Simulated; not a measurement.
Run report: TaN, single-point calculation (part 2 of 2)

The same run, continued: TaN (P6₃/mmc, 4 atoms in the cell); DFT PBEsol+U, scalar-relativistic, plane waves, PAW, Ueff = 4 eV on Ta atom 1 d; Ueff = 4 eV on Ta atom 2 d, spin-polarised; cutoff 420 eV, 7×7×4 k-mesh, Gaussian smearing of 0.05 eV, collinear spins. The structure derives from an entry of the Crystallography Open Database. It belongs to a series of runs on one base structure; here: random orbitals: harmonics, high filling.

Log, continued:
```
SCF iter  41: F=-20362.724163 eV  HF=-20362.724163 eV  |F-HF|=3.90e-9  |Δ(HF+E_count)|=   8.82e-8  Δρ=1.99e-6 (↑1.99e-6 ↓1.41e-6)  dr2=4.02e-10  dr2_m=9.48e-10  M=-0.000 μB ∫|m|=0.002 μB  β_m=1.00  ethr=1.00e-12  ⟨swp⟩=5.3  Hψ=17918  notcnv=0
iter 42 did not close the SCF: its close was put off for a magnetic moment that had not settled (scf_convergence_deferred on its scf_iter line)
SCF iter  42: F=-20362.724163 eV  HF=-20362.724163 eV  |F-HF|=1.67e-9  |Δ(HF+E_count)|=   6.62e-8  Δρ=1.35e-6 (↑1.35e-6 ↓1.17e-6)  dr2=2.23e-10  dr2_m=5.02e-10  M=-0.000 μB ∫|m|=0.001 μB  β_m=1.00  ethr=1.00e-12  ⟨swp⟩=5.0  Hψ=17365  notcnv=0
iter 43 did not close the SCF: its close was put off for a magnetic moment that had not settled (scf_convergence_deferred on its scf_iter line)
SCF iter  43: F=-20362.724163 eV  HF=-20362.724163 eV  |F-HF|=4.04e-10  |Δ(HF+E_count)|=   1.98e-8  Δρ=7.55e-7 (↑6.74e-7 ↓7.55e-7)  dr2=1.58e-10  dr2_m=1.44e-10  M=-0.000 μB ∫|m|=0.000 μB  β_m=1.00  ethr=1.00e-12  ⟨swp⟩=5.0  Hψ=17318  notcnv=0
SCF iter  44: F=-20362.724163 eV  HF=-20362.724163 eV  |F-HF|=6.91e-11  |Δ(HF+E_count)|=   2.70e-9  Δρ=4.19e-7 (↑4.11e-7 ↓4.19e-7)  dr2=9.21e-11  dr2_m=3.48e-11  M=-0.000 μB ∫|m|=0.000 μB  ethr=1.00e-12  ⟨swp⟩=4.8  Hψ=14955  notcnv=0
WARN: the starting moments were not kept: the SCF closed with an absolute magnetisation of 7.0e-5 μB, where they sum to 4 μB in size (2 sites). That is at most 0.1 of that sum. Measured as dr2_m measures the in/out step, that magnetisation stands 8.6e-10 eV from none, at or under the dr2_threshold of 1.0e-7 eV: it is no larger than a step whose dr2_m would equal this threshold. The system may hold no moment; this SCF shows only that its start led to no more than that. To try another start: raise the starting moments (crystal.atoms[].spin, magnetization.per_species, magnetization.initial_magnetization, or on a non-collinear deck that types none of these the spinor_matrix: blocks that start its atoms; where the total moment is fixed, keep their sum and leave initial_magnetization as it is; typed ones take the place of any that the run laid by itself, positive ones on a crystal's lanthanoids without a Hubbard term where scf.initial_density.shell_occupations: [] is typed) or, if the notice of its spin-set hold's release reads "site moments contracting" or "site moments show no strong build", lengthen the hold (scf.mixing.spin_hold: { on: { confirm: 4 } }). Each may lead to a state that holds a moment. A second SCF, from the converged charge density, with the starting moments and any scf.initial_density.shell_occupations laid on it anew, would have followed, and was not run: the deck does not ask for one (magnetization.retry_lost_moments is false, the default). To let it run, set magnetization.retry_lost_moments: true and run the deck again, where that key's refused combinations let it; where memory then withholds it, that run's warning says so.
WARN: hamiltonian.hubbard: on 4 of 4 specified blocks the occupation matrix of this SCF's result fails the test of the specified filling. At site 0 ↑ (sites count from 0 in the list of atoms of the cell that this SCF solves) the least filled combination of the orbitals specified full has occupation 0.343, and the fullest combination of the orbitals specified empty has occupation 0.521; the filling counts as kept where the first is at least 0.75 and exceeds the second by more than 0.25. The same holds at site 0 ↓, site 1 ↑, site 1 ↓. The state of this SCF's result may not hold the specified filling, though these bounds can also misjudge a state that does. This warning does not say which state is lower in energy, or whether the specified filling is a self-consistent state at all; see hamiltonian.hubbard.sites[].starting_ns, Limitations, and scf.initial_density.shell_occupations in the input reference
SCF 1 converged in 44 iterations: F = -20362.724163 eV  dr2 = 9.21e-11
  greatest PAW one-centre occupation: 1.000 electrons in one spin orbital (limit 2), on the Ta atom at site 1 (counted from 0), in its partial waves of l = 0
SCF converged after 44 iterations
Magnetization: -0.0000 μB (18.0000 up, 18.0000 down)
Absolute magnetization: 0.0001 μB (∫|ρ↑−ρ↓|, with the PAW one-centre terms)
Spin contamination: 0.0000 ħ² per cell (⟨S²⟩ above its minimum at these occupations)
Per-site moments (μB) at R_I (Å): [(6.770751003305116e-6, 0.8855253724830552), (-2.0227267634351057e-5, 0.8855253724830553), (5.486883412206008e-7, 0.8855253724830553), (5.486883412394358e-7, 0.8855253724830552)]
Free energy (F): -20362.724163 eV
Harris-Foulkes:  -20362.724163 eV  (|F-HF|=6.91e-11)
Internal energy: -20362.722374 eV  (E = F + TS)
E sigma→0 (E₀):  -20362.723269 eV
Entropy (-TS):   -0.001789 eV (-0.447 meV/atom)
Fermi energy:    23.087819 eV
--- Per-component energies (eV) ---
  E_band       = -35.424794
  E_kinetic    = 1020.428937
  E_local      = -1153.192533  (includes V_loc(G=0)·N_el)
  E_nonlocal   = 130.534534
  E_hartree    = 404.068880
  E_xc         = -561.410289
  E_vxc        = -570.603520  (∫ρ·V_xc dr)
  E_hubbard    = 9.228126  (on-site DFT+U / exact-exchange correction)
  E_vhub       = 3.092334  (the Hubbard potential's part of the band-sum identity)
  E_paw        = -16794.238891  (= ΣΔE_a)
  E_vpaw       = -273.822824  (= ΣTr[D̂ρ^β])
  E_aug_tail   = 0.000524  (compensation charges beyond the density's cutoff)
  E_ewald      = -3418.625152
  E_core_change = 0.483491  (= ΣΔE_core)
  E_smearing   = -0.001789  (= −TS)
  E_closure    = 0.000000  (closes the sum)
  Σ components = -20362.724163   (vs F -20362.724163, Δ=0.00e0)
--- Specified on-site occupations, and those of the state reported ---
  electrons in the specified blocks: 4.2000 specified, 7.6820 found
  site 0 (l=d) ↑: largest change of an orbital's occupation 0.6281; electrons 2.0000 specified, 1.9205 found; spectral distance 0.9196
  site 1 (l=d) ↑: largest change of an orbital's occupation 0.6152; electrons 2.0000 specified, 1.9205 found; spectral distance 0.9196
  site 0 (l=d) ↓: largest change of an orbital's occupation 0.5011; electrons 0.1000 specified, 1.9205 found; spectral distance 0.8320
  site 1 (l=d) ↓: largest change of an orbital's occupation 0.5011; electrons 0.1000 specified, 1.9205 found; spectral distance 0.8320
--- Forces (eV/Å), atoms counted from 1 ---
  atom   1  Ta     0.00000000     0.00000000     0.00000000
  atom   2  Ta     0.00000000     0.00000000     0.00000000
  atom   3  N      0.00000000    -0.00000034     0.00000027
  atom   4  N      0.00000000     0.00000034    -0.00000027
  max |Σ_I F_I| component: 0.00e0 eV/Å
--- Stress (GPa, compression-positive) ---
       23.995060       0.000000       0.000000
        0.000000      23.995013      -0.000069
        0.000000      -0.000069     110.342473
  P = ⅓ Tr σ = 52.7775 GPa (527.775 kbar)
--- Band table (eV; the first three rows and the last of 120) ---
  k-point 0 ↑: bands = ["-46.1601", "-45.8601", "-14.3924", "-12.6022", "-12.6022", "-12.2277", "-12.2277", "-11.3430", "3.9797", "7.4443", "12.6556", "15.3018", "15.3018", "17.3819", "19.3372", "19.3372", "19.3485", "21.2997", "21.2997", "22.6889", "22.6889", "25.6481", "27.0630", "28.3098"]
  k-point 1 ↑: bands = ["-46.1160", "-45.9040", "-14.0072", "-12.5486", "-12.5486", "-12.2840", "-12.2840", "-11.8671", "4.4174", "6.7523", "13.5868", "15.6873", "15.6873", "17.1857", "18.2845", "18.2845", "19.7943", "21.8188", "21.8188", "23.6120", "23.6120", "26.2955", "26.6139", "27.2865"]
  k-point 2 ↑: bands = ["-46.0099", "-46.0099", "-13.0043", "-13.0043", "-12.4177", "-12.4177", "-12.4177", "-12.4177", "5.4881", "5.4882", "15.4847", "15.4847", "16.7638", "16.7638", "16.7638", "16.7638", "22.7685", "22.7685", "23.1554", "23.1555", "23.1555", "23.1556", "27.8922", "27.8922"]
  k-point 59 ↓: bands = ["-46.0640", "-45.8554", "-13.8126", "-13.2524", "-12.8768", "-12.7927", "-12.4913", "-11.7597", "6.0399", "6.5818", "13.9859", "14.9412", "15.4699", "16.4088", "16.9229", "17.9236", "19.9494", "22.6118", "23.5626", "25.3733", "25.6104", "27.5651", "27.7095", "28.3641"]
Occupation matrices written to [file]
--- Löwdin populations: 4 sites ---
  site symbol       q [e]    m [muB]
     0     Ta     12.2274     0.0000
     1     Ta     12.2274    -0.0000
     2      N      5.6968     0.0000
     3      N      5.6968     0.0000
  spilling = 0.004215 (of n_electrons = 36.000000)
--- Occupation matrices: 2 shells (run DFT+U table (all-electron-ortho-atomic); ε = 9.65e-4) ---
  Ta0 d_5D: site group D3d (-3m)
  Ta0 d_5D up     Tr n = 1.9205  λ = 0.312 0.312 0.388 0.388 0.521  [2× x2-y2 0.29 Eg(1.00) | 2× yz 0.29 Eg(1.00) | z2 1.00 A1g(1.00)]
  Ta0 d_5D dn     Tr n = 1.9205  λ = 0.312 0.312 0.388 0.388 0.521  [2× xy 0.29 Eg(1.00) | 2× xz 0.29 Eg(1.00) | z2 1.00 A1g(1.00)]
  specified occupation → Ta0 d_5D up: matrix, ‖Δ‖_F = 1.1152, Tr Δ = +0.0795, displaced = 1.2036, d_λ = 0.9196; orbital distance = 1.5811
  specified occupation → Ta0 d_5D dn: matrix, ‖Δ‖_F = 0.8320, Tr Δ = -1.8205, displaced = 0.9102, d_λ = 0.8320; orbital distance = 0.0000
  Ta1 d_5D: site group D3d (-3m)
  Ta1 d_5D up     Tr n = 1.9205  λ = 0.312 0.312 0.388 0.388 0.521  [2× xy 0.29 Eg(1.00) | 2× xz 0.29 Eg(1.00) | z2 1.00 A1g(1.00)]
  Ta1 d_5D dn     Tr n = 1.9205  λ = 0.312 0.312 0.388 0.388 0.521  [2× x2-y2 0.29 Eg(1.00) | 2× yz 0.29 Eg(1.00) | z2 1.00 A1g(1.00)]
  specified occupation → Ta1 d_5D up: matrix, ‖Δ‖_F = 1.1042, Tr Δ = +0.0795, displaced = 1.1907, d_λ = 0.9196; orbital distance = 1.5268
  specified occupation → Ta1 d_5D dn: matrix, ‖Δ‖_F = 0.8320, Tr Δ = -1.8205, displaced = 0.9103, d_λ = 0.8320; orbital distance = 0.0000
  Tr n, λ and their labels are of the run-group-symmetrised matrices; stabiliser: 48 of 48 elements of G0×{1,Θ} (closed), max defect 5.7e-5 at τ = 2.0e-4
```

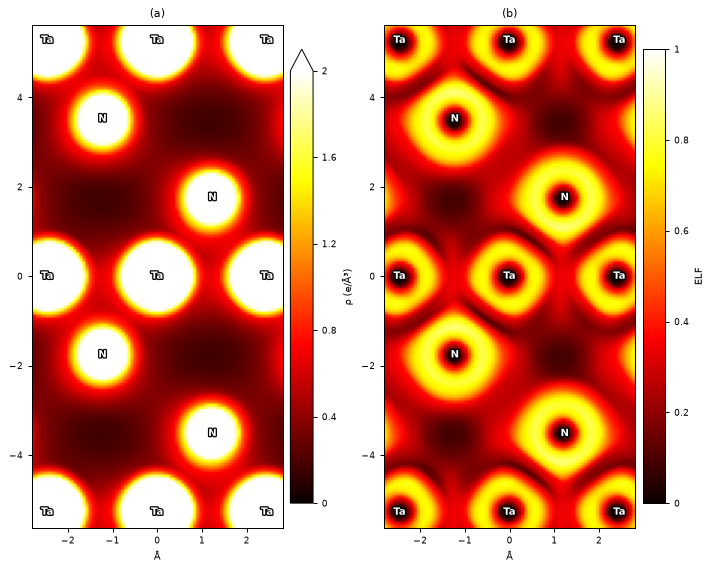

Fig. 1: (a) valence electron density; (b) electron localisation function on the (110) plane of the conventional cell. Atoms in the plane: Ta and N. Ta–N (2.15 Å): ρ at the midpoint is about 0.62 e/Å³; the ELF is about 0.15 at the midpoint (a polar contact without a shared pair, in a metal). Ta–Ta (2.46 Å): ρ at the midpoint is about 0.62 e/Å³; the ELF is about 0.30 at the midpoint; no localised pair between them. Away from the nuclei the density in this plane falls to 0.1 e/Å³ at its lowest. The strong features right at Ta lie inside the PAW spheres (semicore, d or f shells) and say nothing about bonding. The plotted fields are those of the smooth pseudo-waves, so they aren't physical inside the PAW spheres.

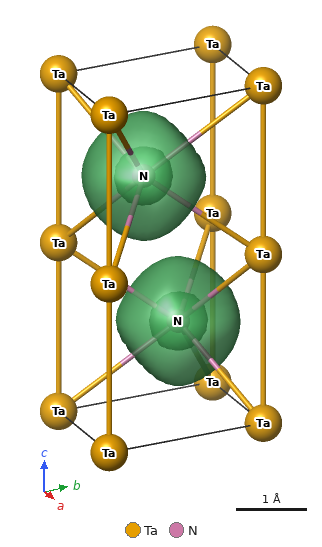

Fig. 2: Isosurface of the electron localisation function at 0.65 (green), seen slightly off an axis. Core shells and regions of very low density are left out. Sticks mark near contacts. The outline is the cell set on symmetry axes. Values along some short contacts: Ta–N (2.15 Å): the ELF is about 0.15 at the midpoint (a polar contact without a shared pair, in a metal). Ta–Ta (2.46 Å): the ELF is about 0.30 at the midpoint; no localised pair between them.

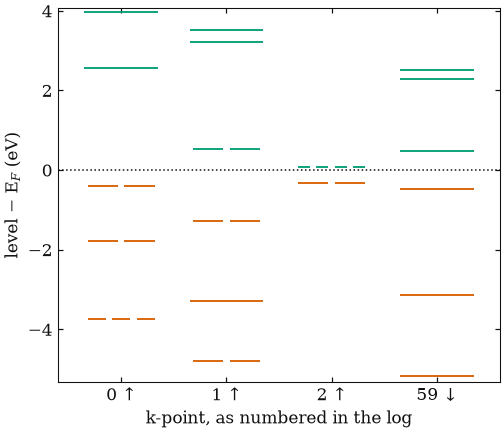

Fig. 3: Kohn–Sham levels near the Fermi level (dotted) at the few k-points that the log prints; levels within 0.02 eV of each other stand side by side. The system is metallic on the full mesh.

The run was set up as follows.

Input file:
```yaml
crystal:
  lattice:
    - [3.04800184, 0.0, 0.0]
    - [-1.52400092, 2.63964703, 0.0]
    - [0.0, 0.0, 4.91799978]
  atoms:
    - { symbol: Ta, position: [0.0, 0.0, 0.0], spin: 2.0 }
    - { symbol: Ta, position: [0.0, 0.0, 0.5], spin: 2.0 }
    - { symbol: "N", position: [0.3333333333, 0.6666666667, 0.25] }
    - { symbol: "N", position: [0.6666666667, 0.3333333333, 0.75] }
basis:
  ecutwfc: 420
  ecutrho_ratio: 4
kpoints:
  mp_grid: { grid: [7, 7, 4] }
hamiltonian:
  xc: pbesol
  hubbard:
    sites:
      - { site: 0, l: d, u_eff: 4.0, starting_ns: [{ spin: up, occupation_matrix: s0up }, { spin: down, occupation_matrix: s0down }] }
      - { site: 1, l: d, u_eff: 4.0, starting_ns: [{ spin: up, occupation_matrix: s1up }, { spin: down, occupation_matrix: s1down }] }
    occupation_matrices:
      s0up:
        matrix:
          - [0.02, 0.0, 0.0, 0.0, 0.0]
          - [0.0, 0.02, 0.0, 0.0, 0.0]
          - [0.0, 0.0, 0.97, 0.0, 0.0]
          - [0.0, 0.0, 0.0, 0.02, 0.0]
          - [0.0, 0.0, 0.0, 0.0, 0.97]
      s0down:
        matrix:
          - [0.02, 0.0, 0.0, 0.0, 0.0]
          - [0.0, 0.02, 0.0, 0.0, 0.0]
          - [0.0, 0.0, 0.02, 0.0, 0.0]
          - [0.0, 0.0, 0.0, 0.02, 0.0]
          - [0.0, 0.0, 0.0, 0.0, 0.02]
      s1up:
        matrix:
          - [0.02, 0.0, 0.0, 0.0, 0.0]
          - [0.0, 0.97, 0.0, 0.0, 0.0]
          - [0.0, 0.0, 0.97, 0.0, 0.0]
          - [0.0, 0.0, 0.0, 0.02, 0.0]
          - [0.0, 0.0, 0.0, 0.0, 0.02]
      s1down:
        matrix:
          - [0.02, 0.0, 0.0, 0.0, 0.0]
          - [0.0, 0.02, 0.0, 0.0, 0.0]
          - [0.0, 0.0, 0.02, 0.0, 0.0]
          - [0.0, 0.0, 0.0, 0.02, 0.0]
          - [0.0, 0.0, 0.0, 0.0, 0.02]
    ns_hold: until_converged
scf:
  occupations: { method: gaussian, width: 0.05 }
  lower_state_search: "off"
  max_iter: 150
output:
  forces: true
  stress: true
  eigenvalues: true
  populations: true
  hubbard: { sites: [{ site: 0, l: d }, { site: 1, l: d }] }
  write_density: true
  write_potential: true
  elf: true
  volumetric_format: npy
magnetization:
  spin_polarized: true
```

Launched with:
```bash
dft run input.yaml --threads 2 --pin off --max-ram 3072MiB --backend cpu --events-out ev --progress --plain --runs-dir out
```

Results in brief:

```tsv
quantity	value
outcome	converged
space group (tolerance 0.01 Å)	P6₃/mmc (194)
electrons treated	36
free energy	−20362.7242 eV
Fermi energy	23.088 eV
gap on the k-point mesh	none (metallic)
net moment of the cell	0.00 μB
integrated absolute moment	0.00 μB
pressure	52.78 GPa
largest force (length of the vector)	under 0.001 eV/Å
hardware	2 threads of Arm Neoverse V2, 24 GiB of memory available, shared host
wall time	25 s (CPU time 48 s)
peak memory	0.43 GiB
```

Notes:

The program warns: starting moments were lost or changed; the typed occupations were not kept; the occupation matrices lower the symmetry. Spin–orbit coupling is left out, which matters for Ta.
